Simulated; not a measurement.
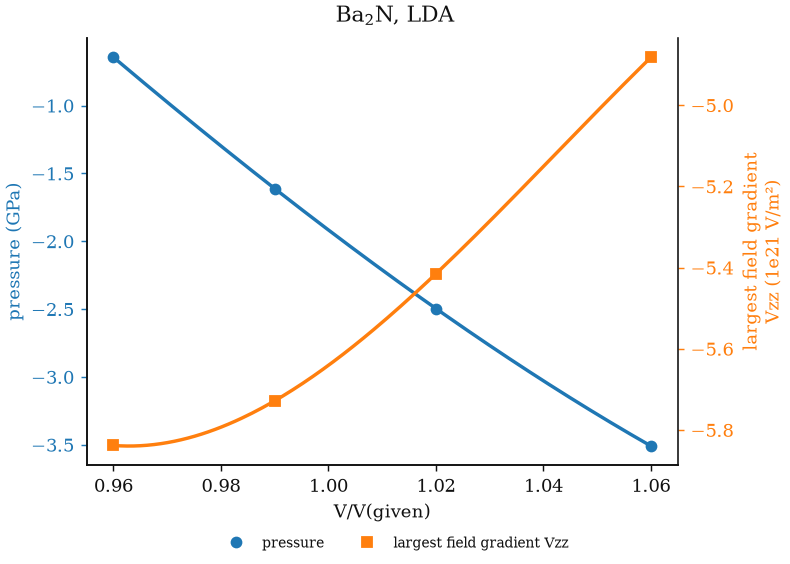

The figure shows the pressure and largest field gradient Vzz against V/V(given) for Ba₂N, space group R-3m (No. 166).

Cell as given: a = 7.712 Å, b = 7.712 Å, c = 7.712 Å, α = 29.99°, β = 29.99°, γ = 29.99°; 3 atoms.

Computed with an electronic-structure code: periodic Kohn-Sham DFT of a crystal at fixed atoms, scaled to the stated factor times the given cell; pressure positive in compression. Level: LDA.

method frozen-core PAW; relativity scalar; k mesh 9×9×9; occupations Fermi–Dirac; smearing width 0.02 eV; wave cutoff 420 eV; PAW set soft_2.

V(given) is 33.84 Å³/atom.

**How does the pressure vary with V/V(given)?**

It falls from −0.644 GPa at V/V(given) 0.96 to −3.509 GPa at 1.06.

**What does the largest field gradient Vzz do across the range?**

It rises from −5.838 1e21 V/m² at V/V(given) 0.96 to −4.882 1e21 V/m² at 1.06.

Caveats: PAW files made with PBE; field gradient without spin-orbit coupling on heavy atoms; no gap: field gradients move with the k mesh; no spin-orbit coupling on heavy atoms; the volumes run don't bracket the minimum of the energy, so any equilibrium value is extrapolated; the atomic fractions, and in a volume scan the shape, are frozen while scaling, which makes layered, chain and framework solids too stiff.

Time and hardware: 4 timed runs behind this (inputs of 3 atoms) took 8.4 to 11 s of wall time each, on one thread of Intel Xeon Platinum 8488C (Sapphire Rapids). Launch command: `dft run input.yaml --threads 1 --pin off --max-ram 4096MiB --backend cpu --events-out ev --progress --plain --runs-dir out`. The hosts were shared with other jobs. The program was a development build.
